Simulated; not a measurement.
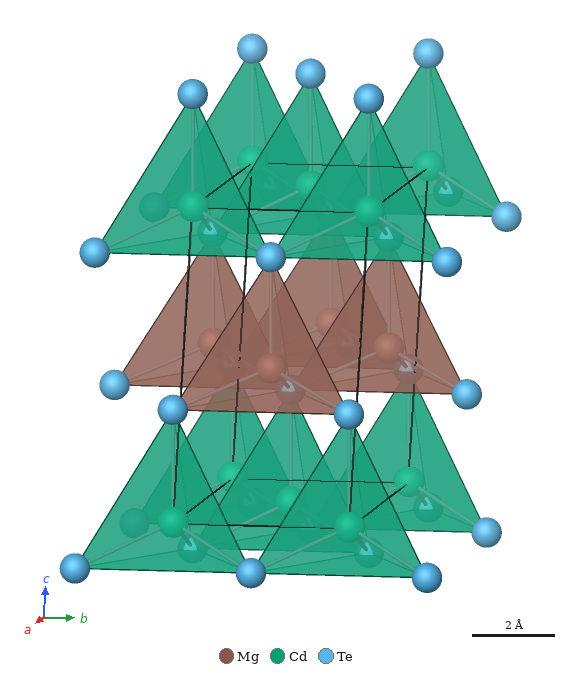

Shown here is a polyhedral view of the crystal, taken slightly off an axis. The parallelepiped is the conventional unit cell. Some neighbours outside the box are added. Cell: a = 7.985 Å, b = 4.423 Å, c = 7.959 Å, α = 90.00°, β = 109.54°, γ = 90.00°.

Caption:

The solid is MgCdTe$_{2}$. The atoms follow space group Cm (No. 8); the Bravais lattice is base-centred monoclinic. One cell contains 2 Mg, 2 Cd, 4 Te, 8 atoms in all. The polyhedra are CdTe4 tetrahedra and MgTe4 tetrahedra; they share corners. The neighbours of Mg are four Te in a tetrahedral arrangement at about 2.8 Å. The coordination shell of Cd holds four Te in a tetrahedral arrangement at about 2.8 Å. Te takes two kinds of site: 2a with three Mg and one Cd in a tetrahedral arrangement (about 2.8 Å to Mg, 2.8 Å to Cd); 2a with three Cd and one Mg in a tetrahedral arrangement (about 2.8 Å to Cd, 2.8 Å to Mg). The bonds build a three-dimensional framework.

Origin of the cell: a structure listed in the Materials Project. The cell was then strained or its atoms displaced on purpose. The program was used for an electronic-structure calculation on it.

Timing: the HSE06 single point behind this (4 atoms in its input) took 2 min of wall time on 4 threads of Arm Neoverse V2, with a peak memory of 3.2 GiB. Launch command: `dft run input.yaml --threads 4 --pin off --max-ram 4608MiB --backend cpu --events-out ev --progress --plain --runs-dir out`. The host was shared, and the program was a development build.
